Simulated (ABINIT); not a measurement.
# Single-point calculation of BN

System: BN (Fmm2, 2 atoms in the cell).
Method: Kohn-Sham DFT of a periodic cell, LDA, SG15 NC PBE v1.2, no spin polarisation (ABINIT 10.8.3).

The structure derives from a Materials Project entry.

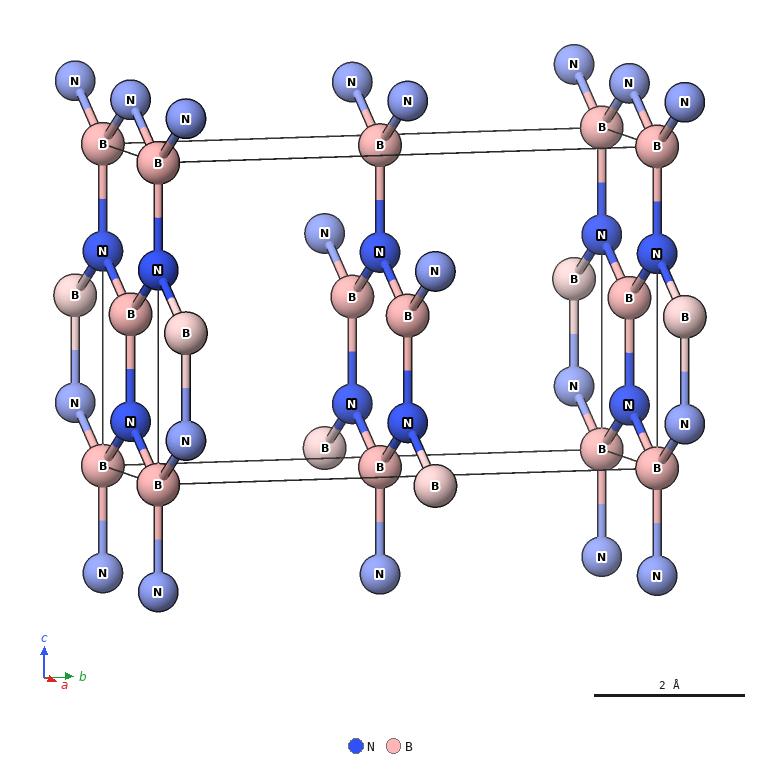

Fig. 1: The structure as given in the input (ball-and-stick view of the cell 4 times as large as that of the calculation, set on its symmetry axes, seen slightly off an axis; neighbours outside the cell are drawn fainter). An atom can appear more than once, as a periodic image. Near neighbours in the periodic cell (some may lie outside the picture): N has 3 B at 1.44 Å; B has 3 N at 1.44 Å.

Key numbers

| quantity | value |
| --- | --- |
| outcome | converged |
| space group (tolerance 0.01 Å) | Fmm2 (42) |
| electrons treated | 8 |
| free energy | −349.4238 eV |
| Fermi energy | 2.472 eV |
| gap on the k-point mesh | 3.71 eV |
| pressure | 0.81 GPa |
| largest force (length of the vector) | 0.009 eV/Å |
| hardware | 1 thread of Arm Neoverse V1, 24 GiB of memory available, shared host |
| wall time | 2.3 min |
| peak memory | 0.14 GiB |

Input
```
pp_dirpath "./"
pseudos "N_ONCV_PBE-1.2.upf, B_ONCV_PBE-1.2.upf"

acell 3*1.0
rprim
     0.0000000000     6.6051896378     4.0933192046
     2.3652418778     0.0000000000     4.0933192046
     2.3652418778     6.6051896378     0.0000000000
ntypat 2
znucl 7 5
natom 2
typat 1 2
xred
     0.6666513400     0.6666513400     0.3333486600
     0.0000486500     0.0000486500     0.9999513500
chkprim 0
chksymtnons 0
tolsym 1.0e-6

ecut 40.0

kptopt 1
ngkpt 13 13 13
nshiftk 1
shiftk 0.0 0.0 0.0

ixc 7

nband 8
occopt 4
tsmear 0.05 eV

nstep 100
tolvrs 0.01

iomode 3
prtwf 0
prtden 0
prteig 0
prtebands 0
```

Command:
```bash
abinit run.abi > log 2>&1
```

Log
```
.Version 10.8.3 of ABINIT
 Symmetries : space group Fm m 2 (# 42); Bravais oF (face-center ortho.)
================================================================================
 Values of the parameters that define the memory need of the present run
     intxc =       0    ionmov =       0      iscf =       7    lmnmax =       4
     lnmax =       4     mgfft =      48  mpssoang =       2    mqgrid =    3001
     natom =       2  nloc_mem =       1    nspden =       1   nspinor =       1
    nsppol =       1      nsym =       4    n1xccc =       0    ntypat =       2
    occopt =       4   xclevel =       1
       mpw =        1569          nfft =      110592          nkpt =         343
================================================================================
================================================================================

--------------------------------------------------------------------------------
------------- Echo of variables that govern the present computation ------------
--------------------------------------------------------------------------------
 -outvars: echo values of preprocessed input variables --------
            acell      1.0000000000E+00  1.0000000000E+00  1.0000000000E+00 Bohr
              amu      1.40067400E+01  1.08110000E+01
          chkprim           0
      chksymtnons           0
             ecut      4.00000000E+01 Hartree
                       outvar_i_n : Printing only first  50 k-points.
              ixc           7
                       outvar_i_n : Printing only first  50 k-points.
         kptrlatt       13    0    0      0   13    0      0    0   13
          kptrlen      6.14580156E+01
            natom           2
            nband           8
            ngfft          48      48      48
             nkpt         343
            nstep         100
             nsym           4
           ntypat           2
                       prtocc : prtvol=0, do not print more k-points.
           occopt           4
           prtden           0
        prtebands           0
           prteig           0
            prtwf           0
            rprim      0.0000000000E+00  6.6051896378E+00  4.0933192046E+00
                       2.3652418778E+00  0.0000000000E+00  4.0933192046E+00
                       2.3652418778E+00  6.6051896378E+00  0.0000000000E+00
          spgroup          42
           tolsym      1.00000000E-06
           tolvrs      1.00000000E-02
           tsmear      1.83746611E-03 Hartree
            typat      1  2
                       outvars : Printing only first  50 k-points.
           xangst      1.2516320992E+00  3.4953158276E+00  2.8880552535E+00
                       1.2516320992E+00  3.4953158276E+00  2.1076067751E-04
            xcart      2.3652418778E+00  6.6051896378E+00  5.4576334656E+00
                       2.3652418778E+00  6.6051896378E+00  3.9827995861E-04
             xred      6.6665134000E-01  6.6665134000E-01  3.3334866000E-01
                       4.8650000000E-05  4.8650000000E-05  9.9995135000E-01
            znucl        7.00000    5.00000

================================================================================

 chkinp: Checking input parameters for consistency.

================================================================================
== DATASET  1 ==================================================================

--- !DatasetInfo
iteration_state: {dtset: 1, }
dimensions: {natom: 2, nkpt: 343, mband: 8, nsppol: 1, nspinor: 1, nspden: 1, mpw: 1569, }
cutoff_energies: {ecut:  40.0, pawecutdg:  -1.0, }
electrons: {nelect:   8.00000000E+00, charge:   0.00000000E+00, occopt:   4.00000000E+00, tsmear:   1.83746611E-03, }
meta: {optdriver: 0, ionmov: 0, optcell: 0, iscf: 7, paral_kgb: 0, }
...

 Exchange-correlation functional for the present dataset will be:
  LDA: Perdew-Wang 92 LSD fit to Ceperley-Alder data - ixc=7
  J.P.Perdew and Y.Wang, PRB 45, 13244 (1992)

 Real(R)+Recip(G) space primitive vectors, cartesian coordinates (Bohr,Bohr^-1):
 R(1)=  0.0000000  6.6051896  4.0933192  G(1)= -0.2113949  0.0756981  0.1221503
 R(2)=  2.3652419  0.0000000  4.0933192  G(2)=  0.2113949 -0.0756981  0.1221503
 R(3)=  2.3652419  6.6051896  0.0000000  G(3)=  0.2113949  0.0756981 -0.1221503
 Unit cell volume ucvol=  1.2789880E+02 bohr^3
 Angles (23,13,12)=  8.02896252E+01  3.68458221E+01  6.28645528E+01 degrees

 getcut: wavevector=  0.0000  0.0000  0.0000  ngfft=  48  48  48
         ecut(hartree)=     40.000   => boxcut(ratio)=   2.17072

--- Pseudopotential description ------------------------------------------------
- pspini: atom type   1  psp file is ./N_ONCV_PBE-1.2.upf
12 -101130 1 -1 602                           pspcod,pspxc,lmax,lloc,mmax
     nproj     2     2

- pspini: atom type   2  psp file is ./B_ONCV_PBE-1.2.upf
12 -101130 1 -1 602                           pspcod,pspxc,lmax,lloc,mmax
     nproj     2     2

   6.53352830E+01                                ecore*ucvol(ha*bohr**3)
--------------------------------------------------------------------------------

================================================================================

--- !BeginCycle
iteration_state: {dtset: 1, }
solver: {iscf: 7, nstep: 100, nline: 4, wfoptalg: 0, }
tolerances: {tolvrs: 1.00E-02, }
...

     iter   Etot(hartree)      deltaE(h)  residm     vres2
 ETOT  1  -12.765799461831    -1.277E+01 1.072E-01 1.265E+03
 ETOT  2  -12.796204586683    -3.041E-02 1.196E-01 4.252E+02
 ETOT  3  -12.839236295675    -4.303E-02 1.585E-02 3.768E+01
 ETOT  4  -12.841083156084    -1.847E-03 2.475E-03 4.524E-01
 ETOT  5  -12.841088045404    -4.889E-06 9.139E-04 3.537E-03

 At SCF step    5       vres2   =  3.54E-03 < tolvrs=  1.00E-02 =>converged.

 Cartesian components of stress tensor (hartree/bohr^3)
  sigma(1 1)= -5.86567721E-05  sigma(3 2)=  0.00000000E+00
  sigma(2 2)=  3.53513120E-05  sigma(3 1)=  0.00000000E+00
  sigma(3 3)= -5.96494897E-05  sigma(2 1)=  0.00000000E+00

--- !ResultsGS
iteration_state: {dtset: 1, }
comment   : Summary of ground state results
lattice_vectors:
- [  0.0000000,   6.6051896,   4.0933192, ]
- [  2.3652419,   0.0000000,   4.0933192, ]
- [  2.3652419,   6.6051896,   0.0000000, ]
lattice_lengths: [   7.77070,    4.72754,    7.01590, ]
lattice_angles: [ 80.290,  36.846,  62.865, ] # degrees, (23, 13, 12)
lattice_volume:   1.2789880E+02
convergence: {deltae: -4.889E-06, res2:  3.537E-03, residm:  9.139E-04, diffor: null, }
etotal    :  -1.28410880E+01
entropy   :   0.00000000E+00
fermie    :   9.08321474E-02
cartesian_stress_tensor: # hartree/bohr^3
- [ -5.86567721E-05,   0.00000000E+00,   0.00000000E+00, ]
- [  0.00000000E+00,   3.53513120E-05,   0.00000000E+00, ]
- [  0.00000000E+00,   0.00000000E+00,  -5.96494897E-05, ]
pressure_GPa:   8.1354E-01
xred      :
- [  6.6665E-01,   6.6665E-01,   3.3335E-01,  N]
- [  4.8650E-05,   4.8650E-05,   9.9995E-01,  B]
cartesian_forces: # hartree/bohr
- [  1.19131813E-20,  -6.09331565E-21,  -1.81845267E-04, ]
- [ -1.19131813E-20,   6.09331565E-21,   1.81845267E-04, ]
force_length_stats: {min:   1.81845267E-04, max:   1.81845267E-04, mean:   1.81845267E-04, }
...

 Integrated electronic density in atomic spheres:
 ------------------------------------------------
 Atom  Sphere_radius  Integrated_density
    1        2.00000          5.74663994
    2        2.00000          3.52949707
================================================================================

 ----iterations are completed or convergence reached----

 Mean square residual over all n,k,spin=   44.649E-07; max=  91.392E-05
 reduced coordinates (array xred) for    2 atoms
       0.666651340000      0.666651340000      0.333348660000
       0.000048650000      0.000048650000      0.999951350000
 rms dE/dt=  6.0791E-04; max dE/dt=  7.2779E-04; dE/dt below (all hartree)
    1       0.000727790857      0.000727790857      0.000000000000
    2      -0.000760910592     -0.000760910592      0.000000000000

 cartesian coordinates (angstrom) at end:
    1      1.25163209915606     3.49531582764514     2.88805525349178
    2      1.25163209915606     3.49531582764514     0.00021076067751

 cartesian forces (hartree/bohr) at end:
    1      0.00000000000000    -0.00000000000000    -0.00018184526721
    2     -0.00000000000000     0.00000000000000     0.00018184526721
 frms,max,avg= 1.0498841E-04 1.8184527E-04   0.000E+00  0.000E+00  4.046E-06 h/b

 cartesian forces (eV/Angstrom) at end:
    1      0.00000000000000    -0.00000000000000    -0.00935085960721
    2     -0.00000000000000     0.00000000000000     0.00935085960721
 frms,max,avg= 5.3987213E-03 9.3508596E-03   0.000E+00  0.000E+00  2.080E-04 e/A
 length scales=  1.000000000000  1.000000000000  1.000000000000 bohr
              =  0.529177210544  0.529177210544  0.529177210544 angstroms
 Fermi (or HOMO) energy (hartree) =   0.09083   Average Vxc (hartree)=  -0.37337
 Eigenvalues (hartree) for nkpt= 343  k points:
 kpt#   1, nband=  8, wtk=  0.00046, kpt=  0.0000  0.0000  0.0000 (reduced coord)
  -0.56742   -0.07688    0.03813    0.03841    0.25207    0.51124    0.51355    0.56423
      occupation numbers for kpt#   1
   2.00000    2.00000    2.00000    2.00000    0.00000    0.00000    0.00000    0.00000
 prteigrs : prtvol=0 or 1, do not print more k-points.

--- !EnergyTerms
iteration_state     : {dtset: 1, }
comment             : Components of total free energy in Hartree
kinetic             :  9.22637059205026E+00
hartree             :  4.44970266080393E+00
xc                  : -3.63611885330852E+00
Ewald energy        : -8.60977016163796E+00
psp_core            :  5.10835790356802E-01
local_psp           : -1.40691791722861E+01
non_local_psp       : -7.12930996433722E-01
internal            : -1.28410901404553E+01
'-kT*entropy'       :  2.09505146826555E-06
total_energy        : -1.28410880454039E+01
total_energy_eV     : -3.49423806622134E+02
band_energy         : -1.41524290200876E+00
...

 Cartesian components of stress tensor (hartree/bohr^3)
  sigma(1 1)= -5.86567721E-05  sigma(3 2)=  0.00000000E+00
  sigma(2 2)=  3.53513120E-05  sigma(3 1)=  0.00000000E+00
  sigma(3 3)= -5.96494897E-05  sigma(2 1)=  0.00000000E+00

-Cartesian components of stress tensor (GPa)         [Pressure=  8.1354E-01 GPa]
- sigma(1 1)= -1.72574182E+00  sigma(3 2)=  0.00000000E+00
- sigma(2 2)=  1.04007151E+00  sigma(3 1)=  0.00000000E+00
- sigma(3 3)= -1.75494858E+00  sigma(2 1)=  0.00000000E+00

== END DATASET(S) ==============================================================
================================================================================

 -outvars: echo values of variables after computation  --------
            acell      1.0000000000E+00  1.0000000000E+00  1.0000000000E+00 Bohr
           etotal     -1.2841088045E+01
            fcart      1.1913181268E-20 -6.0933156492E-21 -1.8184526721E-04
                      -1.1913181268E-20  6.0933156492E-21  1.8184526721E-04
            rprim      0.0000000000E+00  6.6051896378E+00  4.0933192046E+00
                       2.3652418778E+00  0.0000000000E+00  4.0933192046E+00
                       2.3652418778E+00  6.6051896378E+00  0.0000000000E+00
           strten     -5.8656772066E-05  3.5351311961E-05 -5.9649489682E-05
                       0.0000000000E+00  0.0000000000E+00  0.0000000000E+00
           xangst      1.2516320992E+00  3.4953158276E+00  2.8880552535E+00
                       1.2516320992E+00  3.4953158276E+00  2.1076067751E-04
             xred      6.6665134000E-01  6.6665134000E-01  3.3334866000E-01
                       4.8650000000E-05  4.8650000000E-05  9.9995135000E-01
 Calculation completed.
```
